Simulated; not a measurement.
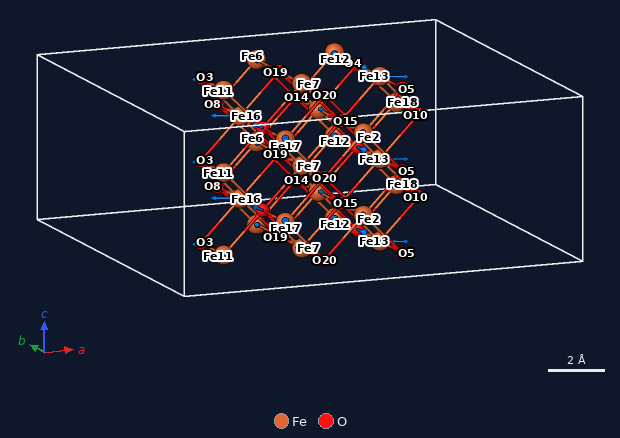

This is a relaxation of a wire of composition FeO. The starting structure is drawn; blue arrows show the displacements (the part carried along by the change of the cell is left out), at their true length.

The picture is a ball-and-stick view of the 2 repeat of the cell, with the vacuum cut short (origin shifted), seen slightly off an axis.

Case: wire along [1 1 0], 20 atoms a period.

Computed with an electronic-structure code, DFT PBE, scalar-relativistic, plane waves, PAW.

The input:
```yaml
crystal:
  lattice:
    - [16.6, 0.0, 0.0]
    - [0.0, 15.8, 0.0]
    - [0.0, 0.0, 3.0467992886]
  atoms:
    - { symbol: Fe, position: [0.5458855315, 0.5681776088, 0.0], spin: 3.79 }
    - { symbol: Fe, position: [0.5458855315, 0.2954671736, 0.0], spin: 3.79 }
    - { symbol: O, position: [0.2705723427, 0.5681776088, 0.5], spin: 0.35 }
    - { symbol: O, position: [0.6376565944, 0.5681776088, 0.5], spin: 0.35 }
    - { symbol: O, position: [0.6376565944, 0.2954671736, 0.5], spin: 0.35 }
    - { symbol: Fe, position: [0.4541144685, 0.7045328264, 0.5], spin: 3.79 }
    - { symbol: Fe, position: [0.4541144685, 0.4318223912, 0.5], spin: 3.79 }
    - { symbol: O, position: [0.3623434056, 0.7045328264, 0.0], spin: 0.35 }
    - { symbol: O, position: [0.3623434056, 0.4318223912, 0.0], spin: 0.35 }
    - { symbol: O, position: [0.7294276573, 0.4318223912, 0.0], spin: 0.35 }
    - { symbol: Fe, position: [0.2705723427, 0.4318223912, 0.5], spin: 3.79 }
    - { symbol: Fe, position: [0.6376565944, 0.7045328264, 0.5], spin: 3.79 }
    - { symbol: Fe, position: [0.6376565944, 0.4318223912, 0.5], spin: 3.79 }
    - { symbol: O, position: [0.5458855315, 0.7045328264, 0.0], spin: 0.35 }
    - { symbol: O, position: [0.5458855315, 0.4318223912, 0.0], spin: 0.35 }
    - { symbol: Fe, position: [0.3623434056, 0.5681776088, 0.0], spin: 3.79 }
    - { symbol: Fe, position: [0.3623434056, 0.2954671736, 0.0], spin: 3.79 }
    - { symbol: Fe, position: [0.7294276573, 0.5681776088, 0.0], spin: 3.79 }
    - { symbol: O, position: [0.4541144685, 0.5681776088, 0.5], spin: 0.35 }
    - { symbol: O, position: [0.4541144685, 0.2954671736, 0.5], spin: 0.35 }
basis:
  ecutwfc: 420
kpoints:
  mp_grid: { grid: [1, 1, 11] }
hamiltonian:
  xc: pbe
scf:
  occupations: { method: gaussian, width: 0.05 }
  lower_state_search: "off"
output:
  forces: true
  stress: true
  eigenvalues: true
  populations: true
  write_density: true
  write_potential: true
  elf: true
  volumetric_format: npy
magnetization:
  spin_polarized: true
relax:
  adjacent_minimum: "off"
  f_tol: 0.02
  max_steps: 45
  cell: { fix: [a, b, alpha, beta, gamma], stress_tol: 0.03 }
```

Launched with:
```bash
dft run input.yaml --threads 4 --pin off --max-ram 9216MiB --backend cpu --events-out ev --progress --plain --runs-dir out
```

Question: Atoms of which element are displaced furthest, and by how much?

Answer: Iron: up to 1.12 Å, against 0.82 Å for oxygen.

Question: Describe the change and its energy.

Answer: The largest moves relative to the structure's centre, 1.12 Å, are those of Fe13 and Fe16. By element the largest moves are Fe 1.12 Å, O 0.82 Å. Along the periodic axis the drawn cell goes c 6.094 → 5.895 Å (−3.3 %). Among the contacts that change: Fe13–O15 2.154 → 3.346 Å, Fe1–Fe18 3.047 → 2.518 Å, O4–Fe12 2.154 → 2.553 Å, O10–Fe13 2.154 → 1.875 Å. Near contacts open: Fe13–O15 (2.15 → 3.35 Å), Fe16–O19 (2.15 → 3.35 Å). Bond angles that change, for instance: O4–Fe13–O5 180.0° → 112.7°, Fe1–O4–Fe18 180.0° → 138.0°, O5–Fe13–O10 90.0° → 126.3°. The energy falls by 4.975 eV per cell of the calculation in 20 accepted moves (24 points after the start). Largest force component: 3.1 eV/Å at the start, 0.0099 eV/Å at the end. The line search rejected the trial steps at points 14, 15 of the run, counted from 0. At 2 points the geometry stayed and the basis and grid were re-selected for the new cell (energy shift of 20.1 meV per cell of the calculation at most each time).

Run time: the PBE cell relaxation behind this (20 atoms in its input) took 31 min of wall time on 4 threads of Intel Xeon Platinum 8488C (Sapphire Rapids), with a peak memory of 3.3 GiB. The host was shared, and the program was a development build.
